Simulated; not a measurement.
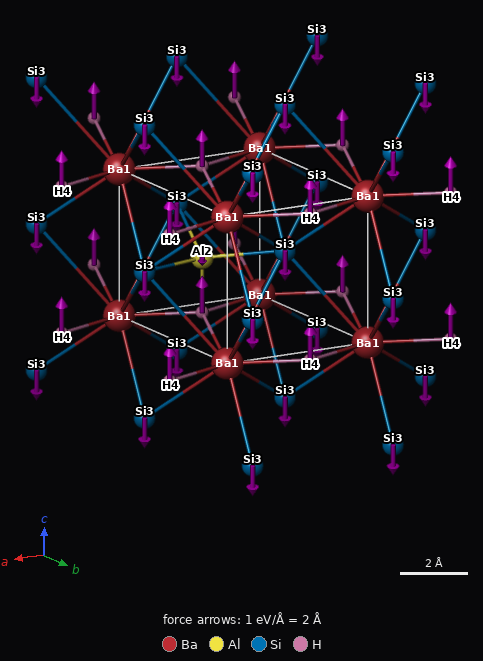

A changed version of a symmetric starting cell of BaAlSiH (made from another compound by putting Ba in place of Ca), with the computed forces as purple arrows. Besides, all lengths are scaled by +1.7 % (volume +5.3 %). A ball-and-stick model of the cell of the calculation, seen from a free direction.

These are results of DFT PBEsol, scalar-relativistic, plane waves, PAW, not measurements. Set-up: plane-wave cutoff 420 eV; k-point mesh 9 × 9 × 8; occupations gaussian; smearing width 0.02 eV; no spin polarisation.

### Describe the distortion and the response.

The atoms keep their fractional coordinates. No relaxation follows. The starting cell wasn't computed here and needn't be at equilibrium, so the pressure needn't be due to the change alone. The pressure is −3.8 GPa (not all of it need come from the change, since the unchanged cell can be under pressure at this level too). The principal stresses (compression positive) are −2.8 GPa along c and −4.3 GPa across it. The largest force is 0.64 eV/Å, on H4, along +c. Among the bonded contacts that change: Ba–Si 3.767 → 3.832 Å, Ba–Si 3.311 → 3.368 Å, Al–Si 2.576 → 2.621 Å, Ba–H 2.554 → 2.598 Å. The space group stays P3m1 (No. 156).

Time and hardware: the PBEsol single point behind this (4 atoms in its input) took 4.7 s of wall time on one thread (processor not recorded). The command was `dft run input.yaml --threads 1 --pin off --max-ram 1331MiB --backend cpu --events-out ev --progress --plain --runs-dir out`. The program was a development build.
